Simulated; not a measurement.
# Geometry relaxation of InP (part 1 of 3)

System: InP (slab, 18 atoms in the cell).
Method: DFT PBEsol, scalar-relativistic, plane waves, PAW, no spin polarisation.

The structure derives from an entry of the Crystallography Open Database. The input holds or restrains some coordinates. It belongs to a series of runs on one base structure; here: clean surface, atoms relaxed. Figures and captions count atoms from 1; the log counts them from 0 in places.

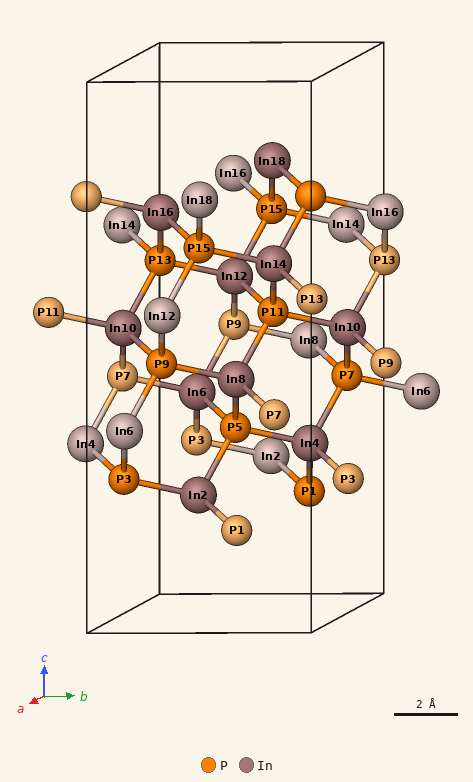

**Figure 1.** The starting structure (ball-and-stick view of the cell of the calculation, with the vacuum cut short, seen slightly off an axis; neighbours outside the cell are drawn fainter; atoms are numbered from 1 in the order of the input). An atom can appear more than once, as a periodic image.

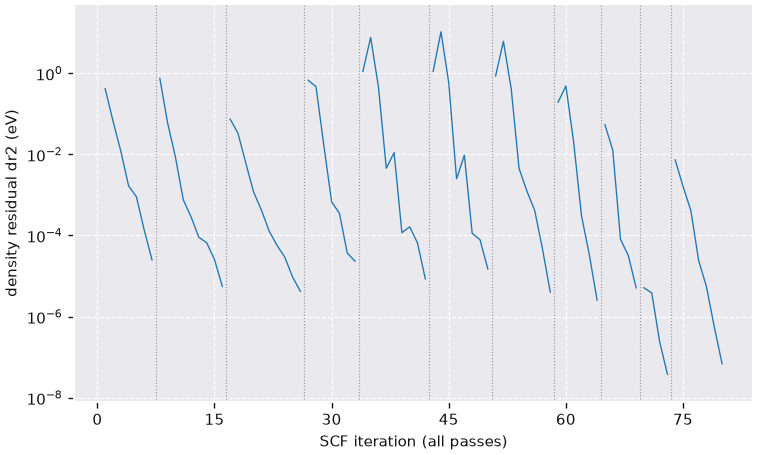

**Figure 2.** Convergence of the self-consistent field: density residual dr2 against the SCF iteration. The dotted lines part the SCF passes of the relaxation: geometry steps, rejected trials and re-solves on a re-selected basis. The 11 passes take 4 to 10 iterations each, 80 in all.

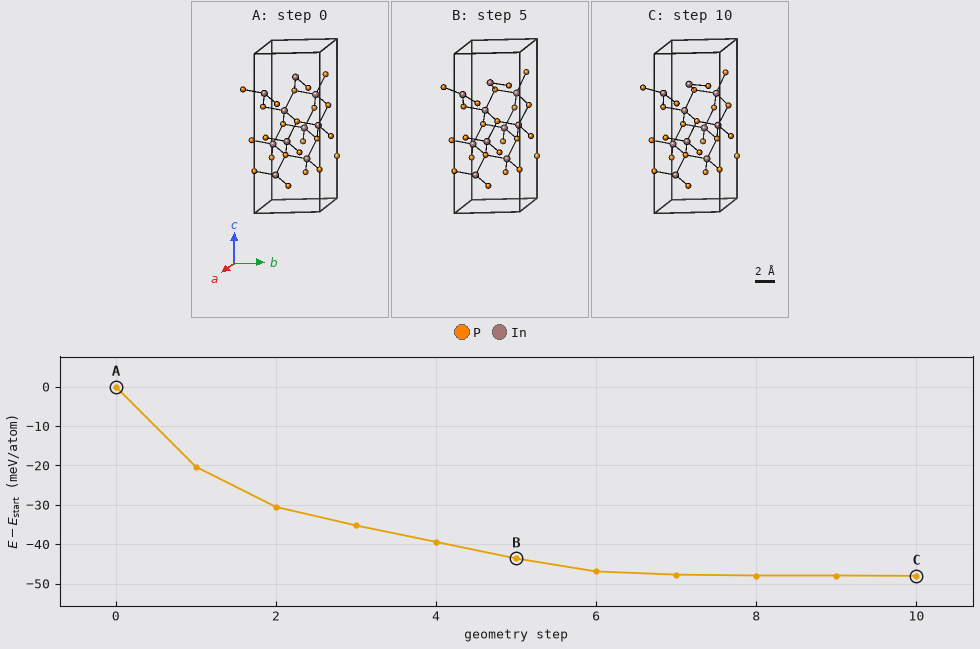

**Figure 3.** Frames of the restrained relaxation (ball-and-stick view of the cell of the calculation, with the vacuum cut short (origin shifted), with bonded neighbours outside it, seen slightly off an axis) above the curves, on which the letters mark them (the first geometry is step 0 here and step 1 in the log).

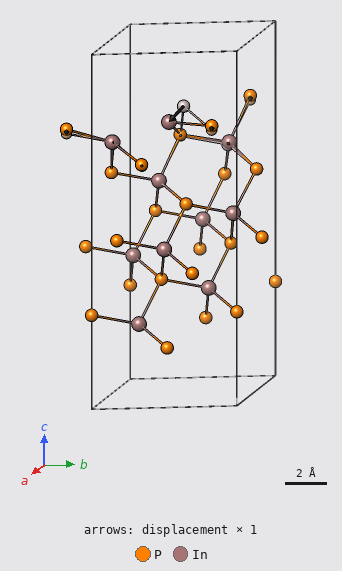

**Figure 4.** Start (faint) and end (solid) with the displacements as black arrows, at true length (ball-and-stick view of the cell of the calculation, with the vacuum cut short (origin shifted), with bonded neighbours outside it, seen slightly off an axis). The largest move is that of In18, 1.16 Å. Largest moves by element: In 1.16 Å, P 0.28 Å. The lattice vectors keep their values. Distances before and after: P11–In14 2.538 → 2.618 Å, P15–In18 2.538 → 2.613 Å, In14–P15 2.538 → 2.605 Å, P15–In16 2.538 → 2.581 Å. Among the angles that change: In14–P17–In18 109.5° → 81.3°, In12–P15–In18 109.5° → 86.0°, In14–P15–In18 109.5° → 123.3°. The energy falls by 48.0 meV per atom in 10 geometry steps. The largest force component left free by the constraints goes from 0.6 to 0.026 eV/Å. (Atoms are counted from 1 in the order of the input.)

The input and output of the run follow.

### The input
```yaml
crystal:
  lattice:
    - [5.861, 0.0, 0.0]
    - [-2.9305, 6.55279721, 0.0]
    - [0.0, 0.0, 29.1397554432]
  atoms:
    - { symbol: P, position: [0.1, 0.7, 0.3088564013] }
    - { symbol: In, position: [0.7, 0.4, 0.3313438911] }
    - { symbol: P, position: [0.8, 0.1, 0.353831371] }
    - { symbol: In, position: [0.4, 0.8, 0.3763188508] }
    - { symbol: P, position: [0.5, 0.5, 0.3988063307] }
    - { symbol: In, position: [0.1, 0.2, 0.4212938105] }
    - { symbol: P, position: [0.2, 0.9, 0.4437813004] }
    - { symbol: In, position: [0.8, 0.6, 0.4662687802] }
    - { symbol: P, position: [0.9, 0.3, 0.4887562601] }
    - { symbol: In, position: [0.5, 0.0, 0.5112437399] }
    - { symbol: P, position: [0.6, 0.7, 0.5337312198] }
    - { symbol: In, position: [0.2, 0.4, 0.5562186996] }
    - { symbol: P, position: [0.3, 0.1, 0.5787061895] }
    - { symbol: In, position: [0.9, 0.8, 0.6011936693] }
    - { symbol: P, position: [0.0, 0.5, 0.6236811492] }
    - { symbol: In, position: [0.6, 0.2, 0.646168629] }
    - { symbol: P, position: [0.7, 0.9, 0.6686561089] }
    - { symbol: In, position: [0.3, 0.6, 0.6911435987] }
basis:
  ecutwfc: 420.0
  fft_grid_basis: typed
kpoints:
  mp_grid: { grid: [5, 4, 1] }
hamiltonian:
  xc: pbesol
  pseudopotentials: { kind: paw }
scf:
  occupations: { method: gaussian, width: 0.05 }
output:
  forces: true
  eigenvalues: true
efield:
  axis: 3
  dipole_correction: true
  ramp_width: 0.04
relax:
  adjacent_minimum: "off"
  f_tol: 0.04
  max_steps: 40
  constraints: [{ sites: [0, 1, 2, 3, 4, 5, 6, 7, 8] }]
```

Launched with:
```bash
dft run input.yaml --threads 2 --pin off --max-ram 4423MiB --backend cpu --events-out ev --progress --plain --runs-dir out
```

### What the program printed
```
Engine: dft, aarch64-unknown-linux-gnu
Pseudopotentials: kind: paw
Pseudopotential: P, paw, valence charge 5, recommended cutoff 420 eV (normal), P.paw
Pseudopotential: In, paw, valence charge 13, recommended cutoff 420 eV (normal), In.paw
Functional definition: PBEsol
  exchange = pbesol_x
  correlation = pbesol_c
Crystal: 18 atoms, lattice volume = 1119.140 Å³
Basis set: ecut = 420 eV, 21793 PW (Γ), exchange–correlation on 80×96×400 points (8 copies of the dense FFT grid, shifted against one another)
Bands: 99, of which v1, the nominal top of the filled ones, is band 81 counted from 1 (80 counted from 0)
Symmetry: 1 space group operations
Space group: P1 (ITA 1), of the structure as read, at distance tolerance 1.0e-4 Å
k-points: 11 of 20 (time reversal used)
Non-local potential: P, projectors of the file, l = 0: 2, l = 1: 2, l = 2: 2
Non-local potential: In, projectors of the file, l = 0: 2, l = 1: 2, l = 2: 2, l = 3: 2
PAW form: soft (Blöchl's): semilocal exchange-correlation on the pseudo side does not see the compensation charge
PAW frozen core: P, regenerated for the run's functional, and the local potential with it (the file was generated under x = pbe(κ = 0.804, μ = 0.2195149727645171), c = pbe(β = 0.06672455060314922))
PAW frozen core: In, regenerated for the run's functional, and the local potential with it (the file was generated under x = pbe(κ = 0.804, μ = 0.2195149727645171), c = pbe(β = 0.06672455060314922))
PAW one-centre angular grid: P, 110 points (default); XC on 64 Gauss nodes
PAW one-centre angular grid: In, 590 points (default); XC on 64 Gauss nodes
Initial density: superposition of atomic densities (neutral atoms: chi_scale 0, normalization atom), corrected by the library's trained network
Initial wavefunctions: pseudopotential atomic-orbital guess
Functional: x = pbesol(κ = 0.804, μ = 0.12345679012345678), c = pbesol(β = 0.046)
SCF iter   1: F=—  HF=-56385.795181 eV  |F-HF|=—  |Δ(HF+E_count)|=         —  Δρ=3.54e-3  dr2=4.15e-1  ethr=1.77e-3  p=0.138 e·Å  D=2.24e-2 V/Å  ΔV_dip=-0.65 eV  dr2_dipole=1.31e-1  V_vac-E_F(+/−)=4.52/5.17 eV  ⟨swp⟩=8.2  Hψ=4865  notcnv=0  defer=71
efield: sawtooth ramp at fractional position 0.9800 (placed from the atoms, in the widest stretch of the axis that holds none; the zero of the levels goes with the place), width 0.0400; the density the first Hamiltonian is built on has a dipole p = 0.138 e·Å; the dipole correction subtracts the counter field D = 2.24e-2 V/Å, which shifts the + side's vacuum level by -0.65 eV against the − side's; the planar-averaged density in the ramp window peaks in size at 9.9e-7 e/Å³
preconditioner: auto → LDOS  [metal: Δε(μ)=0.052 eV  Ē_g=12.681 eV  σ=0.050 eV  W_gap=0.50  n_scr=150 (ndim 8)  ℏωp=14.1 eV  f_vac=0.538  D(μ)=10.00/eV (n_scr^D=44)  β→1.0]
SCF iter   2: F=—  HF=-56385.753251 eV  |F-HF|=—  |Δ(HF+E_count)|=   4.19e-2  Δρ=1.92e-3  dr2=6.64e-2  ethr=2.56e-4  p=0.136 e·Å  D=2.20e-2 V/Å  ΔV_dip=-0.64 eV  dr2_dipole=1.24e-2  V_vac-E_F(+/−)=4.54/5.18 eV  ⟨swp⟩=3.6  Hψ=2473  notcnv=0  defer=124
SCF iter   3: F=—  HF=-56385.743083 eV  |F-HF|=—  |Δ(HF+E_count)|=   1.02e-2  Δρ=7.98e-4  dr2=1.20e-2  ethr=4.10e-5  p=0.137 e·Å  D=2.22e-2 V/Å  ΔV_dip=-0.65 eV  dr2_dipole=1.69e-3  V_vac-E_F(+/−)=4.54/5.18 eV  ⟨swp⟩=2.1  Hψ=1931  notcnv=0  defer=124
SCF iter   4: F=—  HF=-56385.739876 eV  |F-HF|=—  |Δ(HF+E_count)|=   3.21e-3  Δρ=2.18e-4  dr2=1.67e-3  ethr=7.41e-6  p=0.140 e·Å  D=2.27e-2 V/Å  ΔV_dip=-0.66 eV  dr2_dipole=4.28e-4  V_vac-E_F(+/−)=4.53/5.19 eV  ⟨swp⟩=2.0  Hψ=1847  notcnv=0  defer=124
SCF iter   5: F=—  HF=-56385.739868 eV  |F-HF|=—  |Δ(HF+E_count)|=   8.14e-6  Δρ=1.29e-4  dr2=8.98e-4  ethr=1.03e-6  p=0.142 e·Å  D=2.30e-2 V/Å  ΔV_dip=-0.67 eV  dr2_dipole=2.92e-4  V_vac-E_F(+/−)=4.52/5.19 eV  ⟨swp⟩=2.8  Hψ=1998  notcnv=0  defer=124
SCF iter   6: F=—  HF=-56385.739829 eV  |F-HF|=—  |Δ(HF+E_count)|=   3.89e-5  Δρ=5.14e-5  dr2=1.35e-4  ethr=5.54e-7  p=0.143 e·Å  D=2.32e-2 V/Å  ΔV_dip=-0.67 eV  dr2_dipole=4.53e-5  V_vac-E_F(+/−)=4.52/5.20 eV  ⟨swp⟩=1.9  Hψ=1505  notcnv=0  defer=124
SCF iter   7: F=-56385.739803 eV  HF=-56385.739829 eV  |F-HF|=2.60e-5  |Δ(HF+E_count)|=   6.45e-7  Δρ=2.57e-5  dr2=2.49e-5  ethr=2.47e-8  p=0.144 e·Å  D=2.33e-2 V/Å  ΔV_dip=-0.68 eV  dr2_dipole=5.92e-6  V_vac-E_F(+/−)=4.52/5.20 eV  ⟨swp⟩=16.3  Hψ=7339  notcnv=0
SCF 1 converged in 7 iterations: F = -56385.739803 eV  dr2 = 2.49e-5
  greatest PAW one-centre occupation: 0.983 electrons in one spin orbital (limit 2), on the In atom at site 17 (counted from 0), in its partial waves of l = 2
relax step   1: F+E_penalty+E_count = -56385.73980325 eV  Δ(F+E_penalty+E_count) = +0.000e0 eV  max|allowed force component| = 5.964e-1 eV/Å  Δτ_max = 0.0000 Å  (7 SCF iters, dr2 threshold 4.00e-5 eV, accepted)
Initial density: handed on by an earlier stage of this run
Initial wavefunctions: those handed on with the density
iter 1 solved again at ethr=4.73e-4 eV; its pass at ethr=3.10e-3 eV (dr2=7.67e-1 eV) is discarded
SCF iter   1: F=—  HF=-56386.134321 eV  |F-HF|=—  |Δ(HF+E_count)|=         —  Δρ=3.13e-3  dr2=7.44e-1  ethr=4.73e-4  p=0.144 e·Å  D=2.33e-2 V/Å  ΔV_dip=-0.68 eV  dr2_dipole=4.02e-1  V_vac-E_F(+/−)=4.50/5.18 eV  ⟨swp⟩=1.3  Hψ=4106  notcnv=0  defer=120
efield: sawtooth ramp at fractional position 0.9800 (handed on by an earlier solve), width 0.0400; the density the first Hamiltonian is built on has a dipole p = 0.144 e·Å; the dipole correction subtracts the counter field D = 2.33e-2 V/Å, which shifts the + side's vacuum level by -0.68 eV against the − side's; the planar-averaged density in the ramp window peaks in size at 6.8e-8 e/Å³
preconditioner: auto → LDOS  [metal: Δε(μ)=0.041 eV  Ē_g=12.704 eV  σ=0.050 eV  W_gap=0.42  n_scr=150 (ndim 8)  ℏωp=14.1 eV  f_vac=0.539  D(μ)=14.85/eV (n_scr^D=72)  β→1.0]
SCF iter   2: F=—  HF=-56386.111414 eV  |F-HF|=—  |Δ(HF+E_count)|=   2.29e-2  Δρ=1.20e-3  dr2=5.91e-2  ethr=4.59e-4  p=0.157 e·Å  D=2.54e-2 V/Å  ΔV_dip=-0.74 eV  dr2_dipole=2.32e-2  V_vac-E_F(+/−)=4.47/5.21 eV  ⟨swp⟩=2.1  Hψ=1278  notcnv=0  defer=120
SCF iter   3: F=—  HF=-56386.108253 eV  |F-HF|=—  |Δ(HF+E_count)|=   3.16e-3  Δρ=6.11e-4  dr2=8.50e-3  ethr=3.65e-5  p=0.154 e·Å  D=2.49e-2 V/Å  ΔV_dip=-0.73 eV  dr2_dipole=3.23e-5  V_vac-E_F(+/−)=4.48/5.20 eV  ⟨swp⟩=2.4  Hψ=1941  notcnv=0  defer=120
SCF iter   4: F=—  HF=-56386.105803 eV  |F-HF|=—  |Δ(HF+E_count)|=   2.45e-3  Δρ=1.49e-4  dr2=7.59e-4  ethr=5.25e-6  p=0.155 e·Å  D=2.51e-2 V/Å  ΔV_dip=-0.73 eV  dr2_dipole=1.08e-4  V_vac-E_F(+/−)=4.47/5.20 eV  ⟨swp⟩=2.3  Hψ=2018  notcnv=0  defer=120
SCF iter   5: F=—  HF=-56386.105844 eV  |F-HF|=—  |Δ(HF+E_count)|=   4.05e-5  Δρ=9.72e-5  dr2=2.87e-4  ethr=4.69e-7  p=0.155 e·Å  D=2.51e-2 V/Å  ΔV_dip=-0.73 eV  dr2_dipole=1.03e-5  V_vac-E_F(+/−)=4.47/5.20 eV  ⟨swp⟩=2.7  Hψ=1939  notcnv=0  defer=120
SCF iter   6: F=—  HF=-56386.105806 eV  |F-HF|=—  |Δ(HF+E_count)|=   3.75e-5  Δρ=5.12e-5  dr2=8.99e-5  ethr=1.77e-7  p=0.156 e·Å  D=2.52e-2 V/Å  ΔV_dip=-0.73 eV  dr2_dipole=5.13e-7  V_vac-E_F(+/−)=4.47/5.20 eV  ⟨swp⟩=2.0  Hψ=1863  notcnv=0  defer=120
SCF iter   7: F=—  HF=-56386.105797 eV  |F-HF|=—  |Δ(HF+E_count)|=   9.35e-6  Δρ=3.27e-5  dr2=6.60e-5  ethr=5.55e-8  p=0.156 e·Å  D=2.52e-2 V/Å  ΔV_dip=-0.73 eV  dr2_dipole=2.02e-5  V_vac-E_F(+/−)=4.47/5.20 eV  ⟨swp⟩=2.1  Hψ=1359  notcnv=0  defer=120
SCF iter   8: F=—  HF=-56386.105791 eV  |F-HF|=—  |Δ(HF+E_count)|=   6.36e-6  Δρ=1.85e-5  dr2=2.55e-5  ethr=4.08e-8  p=0.156 e·Å  D=2.52e-2 V/Å  ΔV_dip=-0.73 eV  dr2_dipole=9.17e-6  V_vac-E_F(+/−)=4.47/5.20 eV  ⟨swp⟩=2.2  Hψ=1227  notcnv=0  defer=120
SCF iter   9: F=-56386.105785 eV  HF=-56386.105790 eV  |F-HF|=4.23e-6  |Δ(HF+E_count)|=   1.01e-6  Δρ=1.14e-5  dr2=5.54e-6  ethr=1.37e-8  p=0.156 e·Å  D=2.52e-2 V/Å  ΔV_dip=-0.73 eV  dr2_dipole=2.33e-8  V_vac-E_F(+/−)=4.47/5.20 eV  ⟨swp⟩=16.1  Hψ=5664  notcnv=0
SCF 2 converged in 9 iterations: F = -56386.105785 eV  dr2 = 5.54e-6
[... from here on the iterations of each SCF are left out, up to the last one ...]
relax step   2: F+E_penalty+E_count = -56386.10578547 eV  Δ(F+E_penalty+E_count) = -3.660e-1 eV  max|allowed force component| = 3.602e-1 eV/Å  Δτ_max = 0.1949 Å  (9 SCF iters, dr2 threshold 2.22e-5 eV, accepted)
efield: sawtooth ramp at fractional position 0.9800 (handed on by an earlier solve), width 0.0400; the density the first Hamiltonian is built on has a dipole p = 0.156 e·Å; the dipole correction subtracts the counter field D = 2.52e-2 V/Å, which shifts the + side's vacuum level by -0.73 eV against the − side's; the planar-averaged density in the ramp window peaks in size at 4.3e-8 e/Å³
preconditioner: auto → LDOS  [metal: Δε(μ)=0.023 eV  Ē_g=12.699 eV  σ=0.050 eV  W_gap=0.25  n_scr=150 (ndim 8)  ℏωp=14.1 eV  f_vac=0.540  D(μ)=13.23/eV (n_scr^D=70)  β→1.0]
SCF 3 converged in 10 iterations: F = -56386.289103 eV  dr2 = 4.18e-6
relax step   3: F+E_penalty+E_count = -56386.28910293 eV  Δ(F+E_penalty+E_count) = -1.833e-1 eV  max|allowed force component| = 2.737e-1 eV/Å  Δτ_max = 0.1972 Å  (10 SCF iters, dr2 threshold 8.11e-6 eV, accepted)
efield: sawtooth ramp at fractional position 0.9800 (handed on by an earlier solve), width 0.0400; the density the first Hamiltonian is built on has a dipole p = 0.158 e·Å; the dipole correction subtracts the counter field D = 2.55e-2 V/Å, which shifts the + side's vacuum level by -0.74 eV against the − side's; the planar-averaged density in the ramp window peaks in size at 4.6e-8 e/Å³
preconditioner: auto → LDOS  [insulator: Δε(μ)=0.064 eV  Ē_g=12.698 eV  σ=0.050 eV  W_gap=0.61  n_scr=150 (ndim 8)  ℏωp=14.1 eV  f_vac=0.542  D(μ)=7.62/eV (n_scr^D=20)  ε∞_Penn≈2.2  β→1.0]
SCF 4 converged in 7 iterations: F = -56386.373755 eV  dr2 = 2.32e-5
```

Cost: the PBEsol relaxation behind this (18 atoms in its input) needed 30 min (wall time) on 2 threads of Arm Neoverse N1, with a peak memory of 2 GiB. The host was shared, and the program was a development build.
